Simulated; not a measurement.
# Al$_{8}$As$_{8}$HC: geometry relaxation (part 1 of 3)

Al$_{8}$As$_{8}$HC (slab, 18 atoms in the cell), computed with DFT PBE+D3(BJ), scalar-relativistic, plane waves, PAW, spin-polarised.

The structure derives from an entry of the Crystallography Open Database. The input holds or restrains some coordinates. Forces given for the steps count only the free coordinates. It belongs to a series of runs on one base structure; here: CH put at a top As site. Figures and captions count atoms from 1; the log counts them from 0 in places.

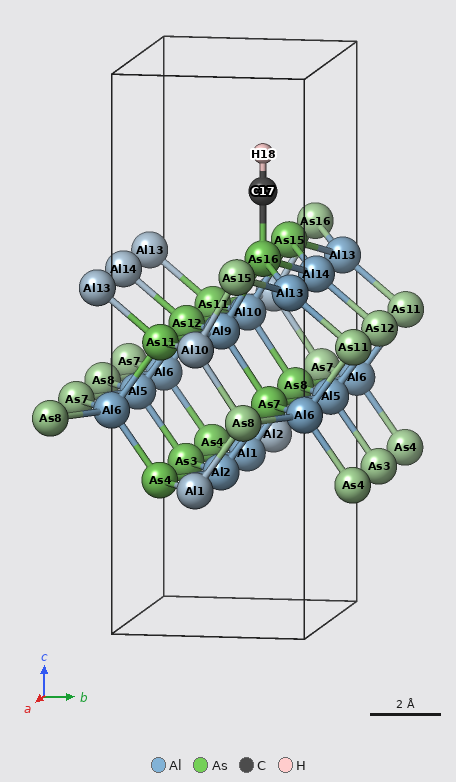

*The structure as given in the input (ball-and-stick view of the cell of the calculation, with the vacuum cut short, seen slightly off an axis; neighbours outside the cell are drawn fainter; atoms are numbered from 1 in the order of the input). An atom can appear more than once, as a periodic image.*

Results in brief

- outcome: converged under the restraints of the input
- electrons treated: 149
- free energy: −43417.7252 eV
- work function, top face: 5.38 eV
- work function, bottom face: 4.15 eV
- Fermi energy: −1.025 eV
- gap on the k-point mesh: 0.31 eV
- net moment of the cell: 1.00 μB
- integrated absolute moment: 1.24 μB
- final volume: 1184.57 Å³
- work function (upper face): 5.38 eV
- largest force (length of the vector) at the end, held atoms and coordinates included: 1.698 eV/Å
- hardware: 4 threads of Intel Xeon (Granite Rapids), 32 GiB of memory available, shared host
- wall time: 12 min (CPU time 49 min)
- peak memory: 3.3 GiB

Remarks

Warnings of the run: the exchange-correlation potential is rough where the density is thin.

Input
```yaml
crystal:
  lattice:
    - [8.0103882425, 0.0, 0.0]
    - [0.0, 5.6641998462, 0.0]
    - [0.0, 0.0, 26.1077911819]
  atoms:
    - { symbol: Al, position: [0.25, 0.5, 0.3255733103] }
    - { symbol: Al, position: [0.75, 0.5, 0.3255733103] }
    - { symbol: As, position: [0.5, 0.25, 0.3255733103] }
    - { symbol: As, position: [0.0, 0.25, 0.3255733103] }
    - { symbol: Al, position: [0.5, 0.0, 0.4022782697] }
    - { symbol: Al, position: [0.0, 0.0, 0.4022782697] }
    - { symbol: As, position: [0.75, 0.75, 0.4022782697] }
    - { symbol: As, position: [0.25, 0.75, 0.4022782697] }
    - { symbol: Al, position: [0.75, 0.5026793545, 0.4827808766] }
    - { symbol: Al, position: [0.25, 0.5026793545, 0.4827808766] }
    - { symbol: As, position: [0.0, 0.2538553376, 0.4794442321] }
    - { symbol: As, position: [0.5, 0.2538553376, 0.4794442321] }
    - { symbol: Al, position: [0.0, -0.0737321271, 0.53829946] }
    - { symbol: Al, position: [0.5, -0.0737321271, 0.53829946] }
    - { symbol: As, position: [0.25, 0.7170807001, 0.5648631961] }
    - { symbol: As, position: [0.75, 0.7170807001, 0.5648631961] }
    - { symbol: C, position: [0.75, 0.7170807001, 0.6399365712], spin: 1.0 }
    - { symbol: H, position: [0.75, 0.7170807001, 0.6820695878] }
basis:
  ecutwfc: 420
kpoints:
  mp_grid: { grid: [4, 5, 1] }
hamiltonian:
  xc: pbe
  dispersion: d3bj
scf:
  occupations: { method: gaussian, width: 0.05 }
output:
  forces: true
  eigenvalues: true
  populations: true
  write_density: true
  write_potential: true
  elf: true
  volumetric_format: npy
magnetization:
  spin_polarized: true
relax:
  adjacent_minimum: "off"
  f_tol: 0.03
  max_steps: 70
  constraints: [{ sites: [0, 1, 2, 3, 4, 5, 6, 7] }]
efield:
  axis: 3
  dipole_correction: true
  ramp_width: 0.04
```

Launched with:
```bash
dft run input.yaml --threads 4 --pin off --max-ram 10240MiB --backend cpu --events-out ev --progress --plain --runs-dir out
```

Log
```
Engine: dft, x86_64-unknown-linux-gnu
Pseudopotentials: kind: paw
Pseudopotential: Al, paw, valence charge 3, recommended cutoff 420 eV (normal), Al.paw
Pseudopotential: As, paw, valence charge 15, recommended cutoff 420 eV (normal), As.paw
Pseudopotential: C, paw, valence charge 4, recommended cutoff 420 eV (normal), C.paw
Pseudopotential: H, paw, valence charge 1, recommended cutoff 420 eV (normal), H.paw
Functional definition: PBE
  parameter kappa = 0.804
  parameter beta = 0.06672455060314922
  exchange = pbe_x(kappa = kappa, mu = beta*pi^2/3)
  correlation = pbe_c(beta = beta)
Crystal: 18 atoms, lattice volume = 1184.574 Å³
Basis set: ecut = 420 eV, 23239 PW (Γ), exchange–correlation on 108×80×360 points (8 copies of the dense FFT grid, shifted against one another)
Bands: 93, of which v1, the nominal top of the filled ones, is band 75 counted from 1 (74 counted from 0)
Symmetry: 2 space group operations
k-points: 9 of 20 (time reversal used)
Non-local potential: Al, projectors of the file, l = 0: 2, l = 1: 2, l = 2: 1
Non-local potential: As, projectors of the file, l = 0: 2, l = 1: 2, l = 2: 3, l = 3: 1
Non-local potential: C, projectors of the file, l = 0: 2, l = 1: 2, l = 2: 1
Non-local potential: H, projectors of the file, l = 0: 2, l = 1: 1
PAW form: soft (Blöchl's): semilocal exchange-correlation on the pseudo side does not see the compensation charge
PAW one-centre angular grid: Al, 110 points (default); XC on 64 Gauss nodes
PAW one-centre angular grid: As, 590 points (default); XC on 64 Gauss nodes
PAW one-centre angular grid: C, 110 points (default); XC on 64 Gauss nodes
PAW one-centre angular grid: H, 110 points (default); XC on 64 Gauss nodes
Initial density: superposition of atomic densities (neutral atoms: chi_scale 0, normalization atom)
Starting moments: Σ|m| = 1 μB on 1 of 18 sites
Initial wavefunctions: pseudopotential atomic-orbital guess
Functional: x = pbe(κ = 0.804, μ = 0.2195149727645171), c = pbe(β = 0.06672455060314922)
SCF iter   1: F=—  HF=-43420.670100 eV  |F-HF|=—  |Δ(HF+E_count)|=         —  Δρ=1.60e-2 (↑1.50e-2 ↓1.60e-2)  dr2=2.29e1  dr2_m=1.15e-1  M=1.000 μB ∫|m|=1.126 μB  β_m=1.00  ethr=3.10e-3  p=-0.000 e·Å  D=-8.57e-8 V/Å  ΔV_dip=0.00 eV  dr2_dipole=1.42e0  V_vac-E_F(+/−)=6.26/6.26 eV  ⟨swp⟩=6.9  Hψ=6946  notcnv=0  defer=16
efield: sawtooth ramp at fractional position 0.9838 (placed from the atoms, in the widest stretch of the axis that holds none; the zero of the levels goes with the place), width 0.0400; the density the first Hamiltonian is built on has a dipole p = -0.000 e·Å; the dipole correction subtracts the counter field D = -8.57e-8 V/Å, which shifts the + side's vacuum level by +0.00 eV against the − side's; the planar-averaged density in the ramp window peaks in size at 1.0e-7 e/Å³
preconditioner: auto → Resta (q_TF=auto, 1.931 Å⁻¹)  ε∞=2.2  [insulator: Δε(μ)=0.057 eV  Ē_g=8.277 eV  σ=0.050 eV  W_gap=0.57  n_scr=138 (ndim 8)  ℏωp=9.0 eV  f_vac=0.597  D(μ)=2.92/eV (n_scr^D=4)  ε∞_Penn≈2.2  vacuum switching on, ρ_ref=5.0e-3 e/Å³]
spin=Collinear: Resta preconditioning applied to the charge; magnetization (m = ρ↑ − ρ↓) channel mixes plain (no charge-response kernel on spin).
SCF iter   2: F=—  HF=-43420.986500 eV  |F-HF|=—  |Δ(HF+E_count)|=   3.16e-1  Δρ=1.83e-2 (↑1.83e-2 ↓1.23e-2)  dr2=8.06e1  dr2_m=2.19e-1  M=0.043 μB ∫|m|=0.212 μB  β_m=0.30  ethr=3.10e-3  p=-0.692 e·Å  D=-1.06e-1 V/Å  ΔV_dip=2.76 eV  dr2_dipole=3.24e1  V_vac-E_F(+/−)=6.92/4.16 eV  ⟨swp⟩=3.4  Hψ=2676  notcnv=0  defer=208  κ⁻¹=1.0e0(r=1)
preconditioner: auto → LDOS  [metal: Δε(μ)=0.020 eV  Ē_g=8.112 eV  σ=0.050 eV  W_gap=0.22  n_scr=138 (ndim 8)  ℏωp=9.0 eV  f_vac=0.599  D(μ)=14.36/eV (n_scr^D=72)]
spin=Collinear: LDOS preconditioning applied to the charge; magnetization (m = ρ↑ − ρ↓) channel mixes plain (no charge-response kernel on spin).
SCF iter   3: F=—  HF=-43417.598784 eV  |F-HF|=—  |Δ(HF+E_count)|=    3.39e0  Δρ=9.27e-3 (↑9.27e-3 ↓8.34e-3)  dr2=5.88e0  dr2_m=1.43e-1  M=1.382 μB ∫|m|=1.444 μB  β_m=1.00  ethr=3.10e-3  p=-0.022 e·Å  D=-3.40e-3 V/Å  ΔV_dip=0.09 eV  dr2_dipole=9.05e-2  V_vac-E_F(+/−)=5.42/5.33 eV  ⟨swp⟩=3.1  Hψ=2632  notcnv=0  defer=235  κ⁻¹=6.7e-3(r=2)
SCF iter   4: F=—  HF=-43416.712965 eV  |F-HF|=—  |Δ(HF+E_count)|=   8.86e-1  Δρ=6.42e-3 (↑3.89e-3 ↓6.42e-3)  dr2=2.22e0  dr2_m=7.59e-2  M=2.047 μB ∫|m|=2.088 μB  β_m=1.00  ethr=3.10e-3  p=-0.106 e·Å  D=-1.62e-2 V/Å  ΔV_dip=0.42 eV  dr2_dipole=2.23e-1  V_vac-E_F(+/−)=4.97/4.55 eV  ⟨swp⟩=3.0  Hψ=2256  notcnv=0  defer=230  κ⁻¹=1.8e-3(r=3)
SCF iter   5: F=—  HF=-43416.561554 eV  |F-HF|=—  |Δ(HF+E_count)|=   1.51e-1  Δρ=2.92e-3 (↑2.07e-3 ↓2.92e-3)  dr2=4.81e-1  dr2_m=2.30e-2  M=2.461 μB ∫|m|=2.505 μB  β_m=1.00  ethr=1.49e-3  p=-0.055 e·Å  D=-8.40e-3 V/Å  ΔV_dip=0.22 eV  dr2_dipole=4.85e-2  V_vac-E_F(+/−)=4.43/4.21 eV  ⟨swp⟩=3.0  Hψ=2107  notcnv=0  defer=226  κ⁻¹=1.5e-4(r=4)
SCF iter   6: F=—  HF=-43416.576851 eV  |F-HF|=—  |Δ(HF+E_count)|=   1.53e-2  Δρ=1.67e-3 (↑1.51e-3 ↓1.67e-3)  dr2=2.37e-1  dr2_m=5.44e-3  M=2.689 μB ∫|m|=2.747 μB  β_m=1.20  ethr=3.23e-4  p=0.010 e·Å  D=1.47e-3 V/Å  ΔV_dip=-0.04 eV  dr2_dipole=8.06e-3  V_vac-E_F(+/−)=4.22/4.26 eV  ⟨swp⟩=2.6  Hψ=2421  notcnv=0  defer=211
Mixer restart at iter 6: flushing history
spin-set hold released at iteration 6 (site moments contracting): the magnetisation degrees of freedom join the quasi-Newton model from the next iteration; the mixer history was flushed
SCF iter   7: F=—  HF=-43416.581417 eV  |F-HF|=—  |Δ(HF+E_count)|=   4.57e-3  Δρ=1.17e-3 (↑1.09e-3 ↓1.17e-3)  dr2=1.45e-1  dr2_m=4.78e-4  M=2.795 μB ∫|m|=2.875 μB  β_m=0.63  ethr=1.59e-4  p=0.032 e·Å  D=4.86e-3 V/Å  ΔV_dip=-0.13 eV  dr2_dipole=5.21e-3  V_vac-E_F(+/−)=4.13/4.25 eV  ⟨swp⟩=2.0  Hψ=1931  notcnv=0  defer=211
density mixer auto → msr1: a metal under ldos (density of states about μ 0.46 of a free-electron gas's, 138 screened modes)
SCF iter   8: F=—  HF=-43416.555619 eV  |F-HF|=—  |Δ(HF+E_count)|=   2.58e-2  Δρ=8.26e-4 (↑7.96e-4 ↓8.26e-4)  dr2=7.06e-3  dr2_m=6.42e-3  M=2.908 μB ∫|m|=3.050 μB  β_m=0.81  ethr=9.76e-5  p=0.095 e·Å  D=1.45e-2 V/Å  ΔV_dip=-0.38 eV  dr2_dipole=1.09e-4  V_vac-E_F(+/−)=3.89/4.27 eV  ⟨swp⟩=3.0  Hψ=2299  notcnv=0  defer=211
SCF iter   9: F=—  HF=-43416.573807 eV  |F-HF|=—  |Δ(HF+E_count)|=   1.82e-2  Δρ=2.21e-4 (↑1.87e-4 ↓2.21e-4)  dr2=3.00e-3  dr2_m=2.09e-4  M=2.832 μB ∫|m|=2.945 μB  β_m=0.75  ethr=4.74e-6  p=0.098 e·Å  D=1.49e-2 V/Å  ΔV_dip=-0.39 eV  dr2_dipole=2.42e-5  V_vac-E_F(+/−)=3.89/4.28 eV  ⟨swp⟩=2.8  Hψ=2563  notcnv=0  defer=209
SCF iter  10: F=—  HF=-43416.573987 eV  |F-HF|=—  |Δ(HF+E_count)|=   1.80e-4  Δρ=8.89e-5 (↑6.87e-5 ↓8.89e-5)  dr2=8.29e-4  dr2_m=3.07e-5  M=2.813 μB ∫|m|=2.917 μB  β_m=0.70  ethr=2.01e-6  p=0.098 e·Å  D=1.50e-2 V/Å  ΔV_dip=-0.39 eV  dr2_dipole=1.00e-5  V_vac-E_F(+/−)=3.89/4.29 eV  ⟨swp⟩=2.0  Hψ=2546  notcnv=0  defer=209
SCF iter  11: F=—  HF=-43416.573960 eV  |F-HF|=—  |Δ(HF+E_count)|=   2.68e-5  Δρ=3.89e-5 (↑2.78e-5 ↓3.89e-5)  dr2=3.72e-5  dr2_m=8.71e-6  M=2.816 μB ∫|m|=2.919 μB  β_m=0.77  ethr=5.57e-7  p=0.098 e·Å  D=1.50e-2 V/Å  ΔV_dip=-0.39 eV  dr2_dipole=9.43e-8  V_vac-E_F(+/−)=3.90/4.29 eV  ⟨swp⟩=2.0  Hψ=1890  notcnv=0  defer=209
SCF iter  12: F=—  HF=-43416.574020 eV  |F-HF|=—  |Δ(HF+E_count)|=   5.98e-5  Δρ=1.76e-5 (↑1.76e-5 ↓1.62e-5)  dr2=1.86e-5  dr2_m=2.24e-6  M=2.816 μB ∫|m|=2.919 μB  β_m=0.70  ethr=1.51e-8  p=0.098 e·Å  D=1.50e-2 V/Å  ΔV_dip=-0.39 eV  dr2_dipole=5.24e-7  V_vac-E_F(+/−)=3.90/4.29 eV  ⟨swp⟩=24.8  Hψ=18599  notcnv=0
SCF iter  13: F=—  HF=-43416.574030 eV  |F-HF|=—  |Δ(HF+E_count)|=   9.87e-6  Δρ=1.13e-5 (↑1.13e-5 ↓7.98e-6)  dr2=3.89e-6  dr2_m=8.77e-7  M=2.816 μB ∫|m|=2.918 μB  β_m=0.81  ethr=1.25e-8  p=0.098 e·Å  D=1.50e-2 V/Å  ΔV_dip=-0.39 eV  dr2_dipole=1.00e-6  V_vac-E_F(+/−)=3.90/4.29 eV  ⟨swp⟩=15.0  Hψ=15223  notcnv=0
SCF iter  14: F=-43416.574035 eV  HF=-43416.574035 eV  |F-HF|=4.21e-7  |Δ(HF+E_count)|=   5.42e-6  Δρ=6.59e-6 (↑6.59e-6 ↓4.26e-6)  dr2=1.78e-6  dr2_m=2.62e-7  M=2.816 μB ∫|m|=2.918 μB  ethr=2.61e-9  p=0.099 e·Å  D=1.50e-2 V/Å  ΔV_dip=-0.39 eV  dr2_dipole=2.60e-7  V_vac-E_F(+/−)=3.90/4.29 eV  ⟨swp⟩=14.4  Hψ=13203  notcnv=0
SCF 1 converged in 14 iterations: F = -43416.574035 eV  dr2 = 1.78e-6
  Residual-converged pass: ⟨swp⟩=1.0  Hψ=1746  notcnv=0  max |occ|·‖R‖ = 7.1e-9 eV (tolerance 1.0e-8 eV)  dr2=1.78e-6  dr2_m=2.62e-7  dr2_onsite=7.06e-8  max |Δocc| = 1.7e-11
  greatest PAW one-centre occupation: 0.999 electrons in one spin orbital (limit 2), on the As atom at site 15 (counted from 0), in its partial waves of l = 2
relax step   1: F+E_penalty+E_count = -43416.57403488 eV  Δ(F+E_penalty+E_count) = +0.000e0 eV  max|allowed force component| = 1.755e0 eV/Å  Δτ_max = 0.0000 Å  (14 SCF iters, dr2 threshold 2.25e-5 eV, accepted)
Initial density: handed on by an earlier stage of this run
Starting moments: Σ|m| = 1 μB on 1 of 18 sites; this step starts from the density that it was given
Initial wavefunctions: those handed on with the density
iter 1 solved again at ethr=1.02e-4 eV; its pass at ethr=3.10e-3 eV (dr2=1.52e-1 eV) is discarded
SCF iter   1: F=—  HF=-43416.767534 eV  |F-HF|=—  |Δ(HF+E_count)|=         —  Δρ=2.64e-3 (↑2.13e-3 ↓2.64e-3)  dr2=1.56e-1  dr2_m=2.44e-2  M=2.652 μB ∫|m|=2.790 μB  β_m=1.20  ethr=1.02e-4  p=0.099 e·Å  D=1.50e-2 V/Å  ΔV_dip=-0.39 eV  dr2_dipole=6.15e-3  V_vac-E_F(+/−)=3.80/4.19 eV  ⟨swp⟩=1.6  Hψ=5857  notcnv=0  defer=220
efield: sawtooth ramp at fractional position 0.9838 (handed on by an earlier solve), width 0.0400; the density the first Hamiltonian is built on has a dipole p = 0.099 e·Å; the dipole correction subtracts the counter field D = 1.50e-2 V/Å, which shifts the + side's vacuum level by -0.39 eV against the − side's; the planar-averaged density in the ramp window peaks in size at 1.4e-7 e/Å³
preconditioner: auto → LDOS  [metal: Δε(μ)=0.030 eV  Ē_g=7.859 eV  σ=0.050 eV  W_gap=0.33  n_scr=138 (ndim 8)  ℏωp=9.0 eV  f_vac=0.615  D(μ)=3.78/eV (n_scr^D=6)]
spin=Collinear: LDOS preconditioning applied to the charge; magnetization (m = ρ↑ − ρ↓) channel mixes plain (no charge-response kernel on spin).
SCF iter   2: F=—  HF=-43416.806575 eV  |F-HF|=—  |Δ(HF+E_count)|=   3.90e-2  Δρ=1.38e-3 (↑1.29e-3 ↓1.38e-3)  dr2=8.20e-2  dr2_m=5.14e-4  M=2.619 μB ∫|m|=2.768 μB  β_m=0.38  ethr=1.02e-4  p=0.106 e·Å  D=1.62e-2 V/Å  ΔV_dip=-0.42 eV  dr2_dipole=6.37e-3  V_vac-E_F(+/−)=3.81/4.23 eV  ⟨swp⟩=2.4  Hψ=2222  notcnv=0  defer=220
density mixer auto → msr1: a metal under ldos (density of states about μ 0.49 of a free-electron gas's, 138 screened modes)
SCF iter   3: F=—  HF=-43416.790989 eV  |F-HF|=—  |Δ(HF+E_count)|=   1.56e-2  Δρ=9.10e-4 (↑8.84e-4 ↓9.10e-4)  dr2=2.41e-2  dr2_m=4.50e-3  M=2.589 μB ∫|m|=2.748 μB  β_m=0.68  ethr=5.51e-5  p=0.116 e·Å  D=1.78e-2 V/Å  ΔV_dip=-0.46 eV  dr2_dipole=3.59e-3  V_vac-E_F(+/−)=3.80/4.26 eV  ⟨swp⟩=2.1  Hψ=2231  notcnv=0  defer=220
SCF iter   4: F=—  HF=-43416.798447 eV  |F-HF|=—  |Δ(HF+E_count)|=   7.46e-3  Δρ=1.37e-4 (↑8.58e-5 ↓1.37e-4)  dr2=1.58e-3  dr2_m=4.32e-5  M=2.562 μB ∫|m|=2.717 μB  β_m=0.79  ethr=1.62e-5  p=0.123 e·Å  D=1.88e-2 V/Å  ΔV_dip=-0.49 eV  dr2_dipole=1.80e-4  V_vac-E_F(+/−)=3.78/4.27 eV  ⟨swp⟩=2.0  Hψ=2247  notcnv=0  defer=221
SCF iter   5: F=—  HF=-43416.798938 eV  |F-HF|=—  |Δ(HF+E_count)|=   4.91e-4  Δρ=7.86e-5 (↑6.21e-5 ↓7.86e-5)  dr2=2.59e-4  dr2_m=3.30e-5  M=2.531 μB ∫|m|=2.686 μB  β_m=0.78  ethr=1.06e-6  p=0.124 e·Å  D=1.89e-2 V/Å  ΔV_dip=-0.49 eV  dr2_dipole=3.76e-5  V_vac-E_F(+/−)=3.78/4.28 eV  ⟨swp⟩=2.0  Hψ=2081  notcnv=0  defer=221
SCF iter   6: F=—  HF=-43416.799113 eV  |F-HF|=—  |Δ(HF+E_count)|=   1.74e-4  Δρ=5.74e-5 (↑5.31e-5 ↓5.74e-5)  dr2=3.76e-4  dr2_m=2.38e-5  M=2.514 μB ∫|m|=2.670 μB  β_m=0.89  ethr=1.74e-7  p=0.122 e·Å  D=1.87e-2 V/Å  ΔV_dip=-0.49 eV  dr2_dipole=1.40e-4  V_vac-E_F(+/−)=3.78/4.27 eV  ⟨swp⟩=2.1  Hψ=2546  notcnv=0  defer=221
SCF iter   7: F=—  HF=-43416.799201 eV  |F-HF|=—  |Δ(HF+E_count)|=   8.85e-5  Δρ=4.83e-5 (↑4.83e-5 ↓4.72e-5)  dr2=3.81e-4  dr2_m=1.62e-5  M=2.503 μB ∫|m|=2.660 μB  β_m=0.95  ethr=1.74e-7  p=0.121 e·Å  D=1.85e-2 V/Å  ΔV_dip=-0.48 eV  dr2_dipole=1.54e-4  V_vac-E_F(+/−)=3.79/4.27 eV  ⟨swp⟩=2.0  Hψ=1830  notcnv=0  defer=221
SCF iter   8: F=—  HF=-43416.799290 eV  |F-HF|=—  |Δ(HF+E_count)|=   8.88e-5  Δρ=2.61e-5 (↑2.61e-5 ↓2.52e-5)  dr2=1.18e-4  dr2_m=1.49e-6  M=2.482 μB ∫|m|=2.639 μB  β_m=0.88  ethr=1.74e-7  p=0.117 e·Å  D=1.79e-2 V/Å  ΔV_dip=-0.47 eV  dr2_dipole=2.90e-5  V_vac-E_F(+/−)=3.79/4.26 eV  ⟨swp⟩=2.1  Hψ=2071  notcnv=0  defer=221
SCF iter   9: F=-43416.799281 eV  HF=-43416.799290 eV  |F-HF|=8.47e-6  |Δ(HF+E_count)|=   2.91e-7  Δρ=1.39e-5 (↑1.22e-5 ↓1.39e-5)  dr2=1.75e-5  dr2_m=2.47e-7  M=2.473 μB ∫|m|=2.630 μB  ethr=6.71e-8  p=0.115 e·Å  D=1.76e-2 V/Å  ΔV_dip=-0.46 eV  dr2_dipole=3.22e-8  V_vac-E_F(+/−)=3.80/4.26 eV  ⟨swp⟩=21.7  Hψ=15944  notcnv=0
SCF 2 converged in 9 iterations: F = -43416.799281 eV  dr2 = 1.75e-5
[... from here on the iterations of each SCF are left out, up to the last one ...]
relax step   2: F+E_penalty+E_count = -43416.79928110 eV  Δ(F+E_penalty+E_count) = -2.252e-1 eV  max|allowed force component| = 1.250e0 eV/Å  Δτ_max = 0.1405 Å  (9 SCF iters, dr2 threshold 1.00e-4 eV, accepted)
[... from here on the SCF iterations and repeated set-up lines of each step are left out, up to the last step ...]
SCF 3 converged in 13 iterations: F = -43416.848290 eV  dr2 = 4.52e-6
relax step   3: F+E_penalty+E_count = -43416.84829002 eV  Δ(F+E_penalty+E_count) = -4.901e-2 eV  max|allowed force component| = 3.606e0 eV/Å  Δτ_max = 0.1948 Å  (13 SCF iters, dr2 threshold 9.76e-5 eV, accepted)
SCF 4 converged in 9 iterations: F = -43417.081601 eV  dr2 = 2.19e-5
```
